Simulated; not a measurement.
## Al$_{2}$Cu: 7 runs along one coordinate

System: Al$_{2}$Cu (Imm2, 3 atoms in the cell).
Method: DFT PBEsol, scalar-relativistic, plane waves, PAW, no spin polarisation.

The 7 runs differ only in the geometry, by a shift of atoms along one path in a fixed cell. The shift s is measured from run 4: Al1 moves along the Cartesian direction (−1.00, 0.00, 0.00), and Al2 and Cu3 with it in fixed proportion. The structure derives from a Materials Project entry.

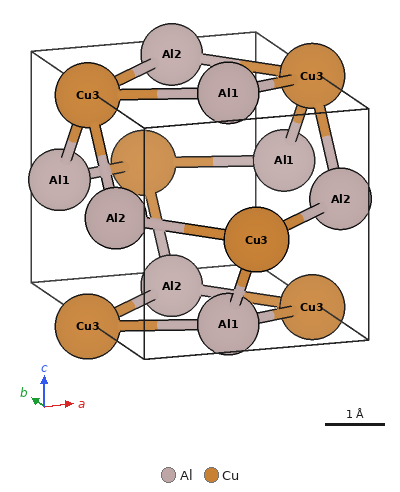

Figure 1. The structure of run 4 (ball-and-stick view of the cell 2 times as large as that of the calculation, set on its symmetry axes, seen slightly off an axis; atoms are numbered from 1 in the order of the input). An atom can appear more than once, as a periodic image.

### Input of run 4
```yaml
crystal:
  lattice:
    - [-2.0246315468, 2.0246315468, 2.8630136658]
    - [2.0246315468, -2.0246315468, 2.8630136658]
    - [2.0246315468, 2.0246315468, -2.8630136658]
  atoms:
    - { symbol: Al, position: [0.75, 0.2777828329, 0.5277828329] }
    - { symbol: Al, position: [0.25, 0.7777828329, 0.5277828329] }
    - { symbol: Cu, position: [0.5, 0.4764068997, -0.0235931003] }
basis:
  ecutwfc: 420
kpoints:
  mp_grid: { grid: [16, 16, 16] }
hamiltonian:
  xc: pbesol
scf:
  occupations: { method: gaussian, width: 0.15 }
output:
  forces: true
  stress: true
  eigenvalues: true
```

Command:
```bash
dft run input.yaml --threads 2 --pin off --max-ram 5120MiB --backend cpu --events-out ev --progress --plain --runs-dir out
```

Run 3 differs from it as follows:
```diff
-    - { symbol: Al, position: [0.75, 0.2777828329, 0.5277828329] }
-    - { symbol: Al, position: [0.25, 0.7777828329, 0.5277828329] }
-    - { symbol: Cu, position: [0.5, 0.4764068997, -0.0235931003] }
+    - { symbol: Al, position: [0.75, 0.2963047215, 0.5463047215] }
+    - { symbol: Al, position: [0.25, 0.7963047215, 0.5463047215] }
+    - { symbol: Cu, position: [0.5, 0.4606781662, -0.0393218338] }
```

### Results, with one run withheld

| run | shift s of Al1 (Å) | free energy per atom, from the lowest run given (meV) | pressure (GPa) | force along the path (eV/Å) |
| --- | --- | --- | --- | --- |
| 1 | −0.1500 | 337.16 | 9.37 | 8.849 |
| 2 | −0.1125 | 237.44 | 6.81 | 7.139 |
| 3 | −0.0750 | ? | ? | ? |
| 4 | 0.0000 | 50.17 | 1.67 | 3.084 |
| 5 | 0.0375 | 18.52 | 0.75 | 1.995 |
| 6 | 0.0750 | 0.00 | 0.20 | 0.979 |
| 7 | 0.2625 | 96.09 | 2.98 | −4.284 |

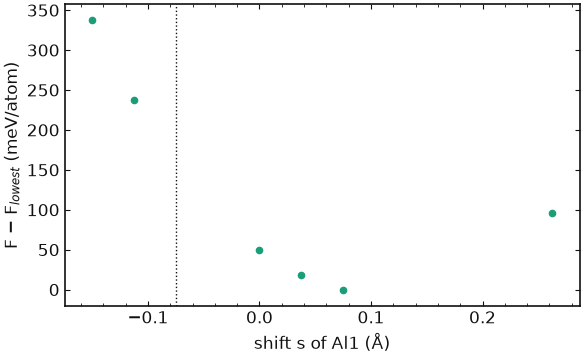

Figure 2. Free energy per atom of the runs given; the dotted line marks run 3.

What should run 3 give?

A cubic polynomial in the coordinate, fitted to the 6 runs given, misses them by at most 1.17 meV per atom. With x = s − 0.0187, it reads F = 31.901 − 837.03 x + 5238.2 x² − 2977.5 x³ (meV per atom). At run 3 it gives 158.77 meV per atom, and the run itself gives 157.86. The slope of the fit gives a force −dF/ds of 5.691 eV/Å along the path (summed over the atoms that move), and the printed forces give 5.625 eV/Å. The fit has its minimum at s = 0.1049 Å. The fit misses that run by 0.91 meV per atom.

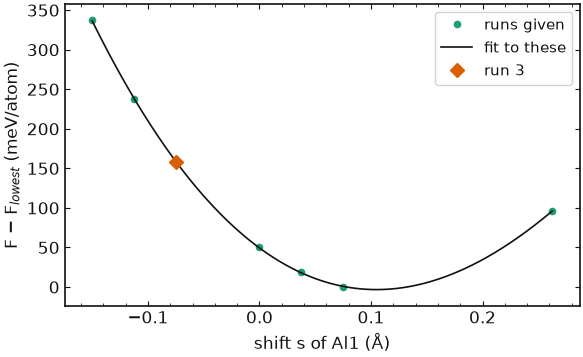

Figure 3. The fit and the withheld run.

### Output, shortened to warnings, some set-up lines, iterations and results (run 3)
```
Basis set: ecut = 420 eV, 941 PW (Γ), exchange–correlation on 60×60×60 points (8 copies of the dense FFT grid, shifted against one another)
Symmetry: 4 space group operations
k-points: 621 of 4096 (time reversal used)
Initial density: superposition of atomic densities (neutral atoms: chi_scale 0, normalization atom), corrected by the library's trained network
[...]
SCF iter   1: F=—  HF=-7637.933208 eV  |F-HF|=—  |Δ(HF+E_count)|=         —  Δρ=9.46e-3  dr2=2.27e-2  ethr=1.77e-3  ⟨swp⟩=5.2  Hψ=53661  notcnv=0
SCF iter   2: F=—  HF=-7637.928930 eV  |F-HF|=—  |Δ(HF+E_count)|=   4.28e-3  Δρ=1.30e-3  dr2=8.57e-4  ethr=9.07e-5  ⟨swp⟩=2.1  Hψ=20124  notcnv=0
SCF iter   3: F=—  HF=-7637.928734 eV  |F-HF|=—  |Δ(HF+E_count)|=   1.96e-4  Δρ=1.14e-3  dr2=5.57e-4  ethr=3.43e-6  ⟨swp⟩=2.1  Hψ=14169  notcnv=0
SCF iter   4: F=—  HF=-7637.928718 eV  |F-HF|=—  |Δ(HF+E_count)|=   1.58e-5  Δρ=3.37e-4  dr2=8.36e-5  ethr=2.23e-6  ⟨swp⟩=1.0  Hψ=10416  notcnv=0
SCF iter   5: F=—  HF=-7637.928718 eV  |F-HF|=—  |Δ(HF+E_count)|=   2.99e-7  Δρ=7.24e-5  dr2=3.75e-6  ethr=3.34e-7  ⟨swp⟩=1.6  Hψ=12610  notcnv=0
SCF iter   6: F=—  HF=-7637.928718 eV  |F-HF|=—  |Δ(HF+E_count)|=   4.05e-8  Δρ=3.21e-5  dr2=6.43e-7  ethr=1.50e-8  ⟨swp⟩=2.3  Hψ=15532  notcnv=0
SCF iter   7: F=-7637.928718 eV  HF=-7637.928718 eV  |F-HF|=3.77e-8  |Δ(HF+E_count)|=   1.26e-7  Δρ=4.76e-6  dr2=1.63e-8  ethr=4.00e-10  ⟨swp⟩=2.9  Hψ=38937  notcnv=0
SCF 1 converged in 7 iterations: F = -7637.928718 eV  dr2 = 1.63e-8
SCF converged after 7 iterations
Free energy (F): -7637.928718 eV
Harris-Foulkes:  -7637.928718 eV  (|F-HF|=3.77e-8)
Internal energy: -7637.919421 eV  (E = F + TS)
E sigma→0 (E₀):  -7637.924070 eV
Entropy (-TS):   -0.009297 eV (-3.099 meV/atom)
Fermi energy:    9.376815 eV
--- Per-component energies (eV) ---
  E_band       = -493.435530
  E_kinetic    = 347.942136
  E_local      = -5897.682374  (includes V_loc(G=0)·N_el)
  E_nonlocal   = 404.820577
  E_hartree    = 2636.344916
  E_xc         = -169.614494
  E_vxc        = -176.080832  (∫ρ·V_xc dr)
  E_paw        = -2529.532386  (= ΣΔE_a)
  E_vpaw       = -445.135025  (= ΣTr[D̂ρ^β])
  E_aug_tail   = 0.000230  (compensation charges beyond the density's cutoff)
  E_ewald      = -2430.442506
  E_core_change = 0.244480  (= ΣΔE_core)
  E_smearing   = -0.009297  (= −TS)
  E_closure    = 0.000000  (closes the sum)
  Σ components = -7637.928718   (vs F -7637.928718, Δ=0.00e0)
--- Forces (eV/Å), atoms counted from 1 ---
  atom   1  Al    -1.52106972     0.00000000     0.79503483
  atom   2  Al    -1.52106972     0.00000000    -0.79503483
  atom   3  Cu     3.04211606     0.00000000     0.00000000
  max |Σ_I F_I| component: 2.34e-5 eV/Å
--- Stress (GPa, compression-positive) ---
        8.241109       0.000000       0.000000
        0.000000      -0.875579       0.000000
        0.000000       0.000000       6.689806
  P = ⅓ Tr σ = 4.6851 GPa (46.851 kbar)
```

Cost: 7 timed runs behind this (PBEsol single point; inputs of 3 atoms) needed 17 to 26 s of wall time each (median 18 s), on 2 threads of Arm Neoverse V2. The hosts were shared, so the times are rough. The program was a development build.
